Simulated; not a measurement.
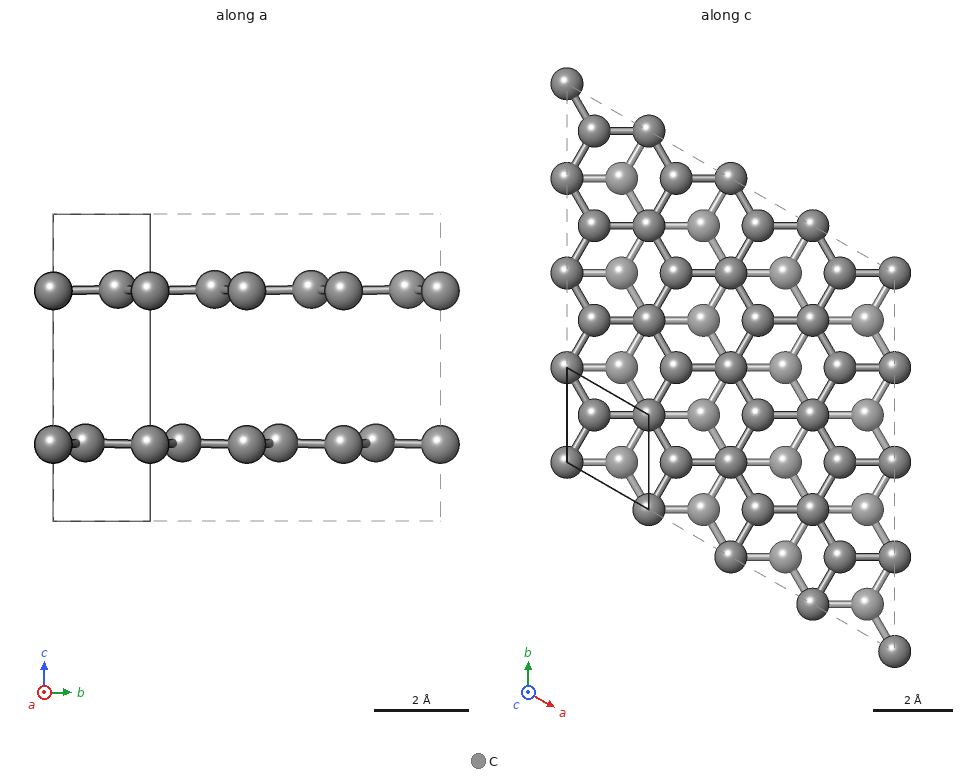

Ball-and-stick drawing of the structure, looking along the a axis and along the c axis. A block of 4×4×1 cells is shown, with one unit cell in solid outline.

C, a = 2.40 Å, b = 2.40 Å, c = 6.59 Å, α = 90.00°, β = 90.00°, γ = 120.00°.

Level of theory: DFT r2SCAN, scalar-relativistic, plane waves, PAW. Settings were E_cut = 500 eV, k-mesh 21×21×6, Gaussian smearing of 0.1 eV, no spin polarisation.

**Classify it as metallic or gapped, with the value.**

No gap: in this calculation bands cross the Fermi level.

**What is the pressure at this volume?**

The computed pressure is 23.7 GPa (compressed: it would expand). The stress isn't hydrostatic: its largest component is 34.6 GPa in size.

The starting point was a structure as deposited in the Crystallography Open Database. The cell was then strained or its atoms displaced on purpose. An electronic-structure calculation with the program was run on it.

At this level of theory the cell isn't at rest (compressed, at 24 GPa), so its distances can differ from those at equilibrium, the more so the softer the solid.

Time and hardware: the r2SCAN single point behind this (4 atoms in its input) took 28 s of wall time on one thread (processor not recorded). Launch command: `dft run input.yaml --threads 1 --pin off --max-ram 1331MiB --backend cpu --events-out ev --progress --plain --runs-dir out`. The program was a development build.
